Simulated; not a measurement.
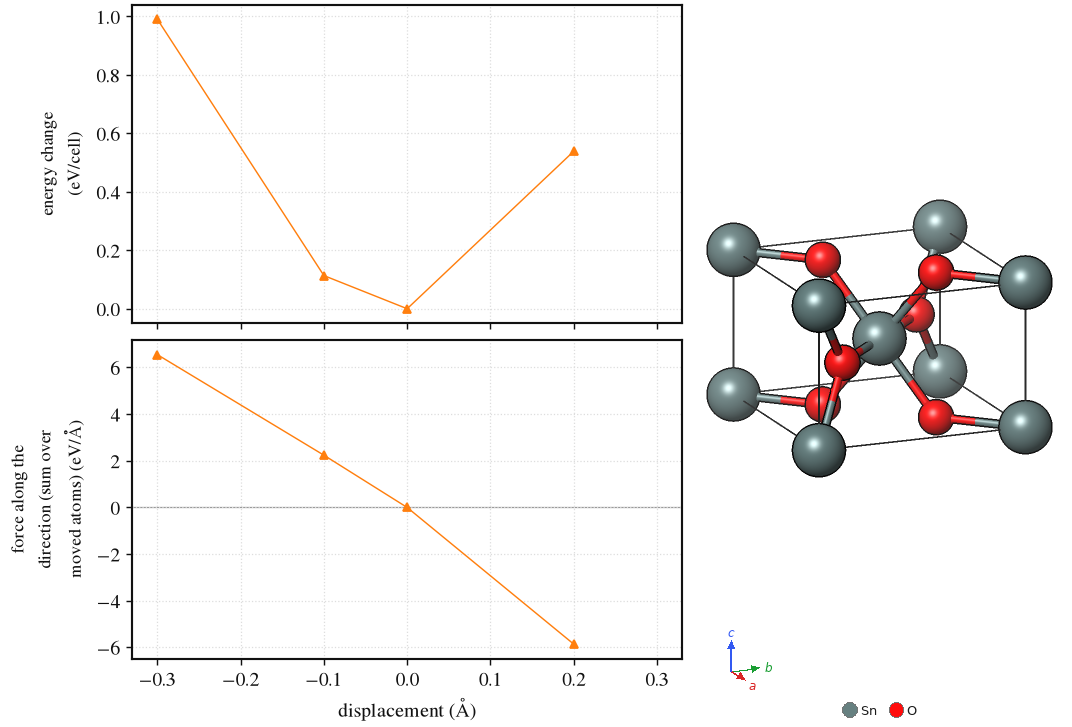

The plot gives the computed energy change and force along the direction (sum over moved atoms) against displacement for SnO₂, space group P4_2/mnm (No. 136). The cell is drawn beside the plot.

Structure:
```
CELL_PARAMETERS angstrom
4.76022 0.00000 0.00000
0.00000 4.76022 0.00000
0.00000 0.00000 3.20057
ATOMIC_POSITIONS crystal
Sn 0.00000 0.00000 0.00000
Sn 0.50000 0.50000 0.50000
O 0.30589 0.30589 0.00000
O 0.19411 0.80589 0.50000
O 0.69411 0.69411 0.00000
O 0.80589 0.19411 0.50000
```

Method: one atom of a crystal moved along a line, all else fixed, by plane-wave density functional theory with PAW datasets, free energies less that of the undisturbed cell; scalar-relativistic. Level: r2SCAN, no spin polarisation.

```
       setting                                          value
   wave cutoff                                         500 eV
        k mesh                                          6×6×8
   occupations                                       Gaussian
smearing width                                        0.05 eV
       k shift                         (0, 0, 0) (mesh steps)
         start                                        relaxed
    moved atom                                              3
     direction  (-0.7071, -0.7071, 0) (Cartesian unit vector)
```

The point at displacement 0.3 Å is left out of the plot. What does the calculation give there?

```csv
displacement (Å),energy change (eV/cell),force along the direction (sum over moved atoms) (eV/Å)
0.3,1.34,-10.5
```

Run times: 4 of the runs behind this (r2SCAN single point; inputs of 6 atoms) needed 7.9 to 17 s of wall time each, on 1 to 2 threads of Arm Neoverse V2 or Intel Xeon 6975P-C (Granite Rapids). Launch command of the longest: `dft run input.yaml --threads 1 --pin off --max-ram 2560MiB --backend cpu --events-out ev --progress --plain --runs-dir out`. The hosts were shared, so the times are rough. The program was a development build.
